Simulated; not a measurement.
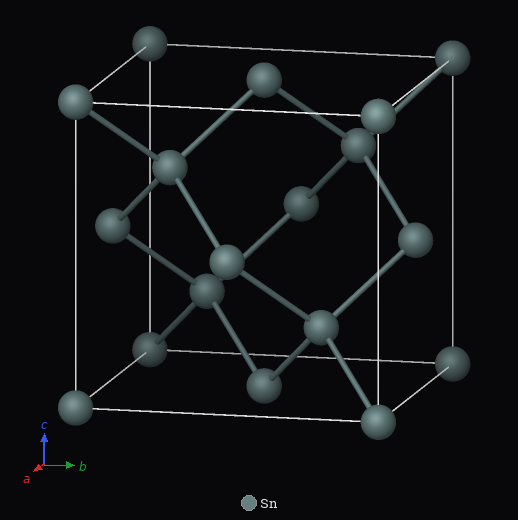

An orthographic ball-and-stick view of the structure, slightly off an axis. The frame is the conventional unit cell; atoms at its boundary are shown with their periodic copies.

Give a description of the structure.

The element is tin. Space group Fd-3m (No. 227), lattice face-centred cubic. Type of structure: diamond. The cell holds eight atoms. Sn sits among four Sn in a tetrahedral arrangement. The bonds build a three-dimensional framework.

Origin of the cell: a structure listed in the Materials Project. Later steps of the study changed the cell or its atoms. A calculation with the program used it as input.

Cost: the PBE single point behind this (4 atoms in its input) took 41 s on one thread of Arm Neoverse V2, with a peak memory of 0.68 GiB. The host was shared, so the time is rough. The program was a development build.
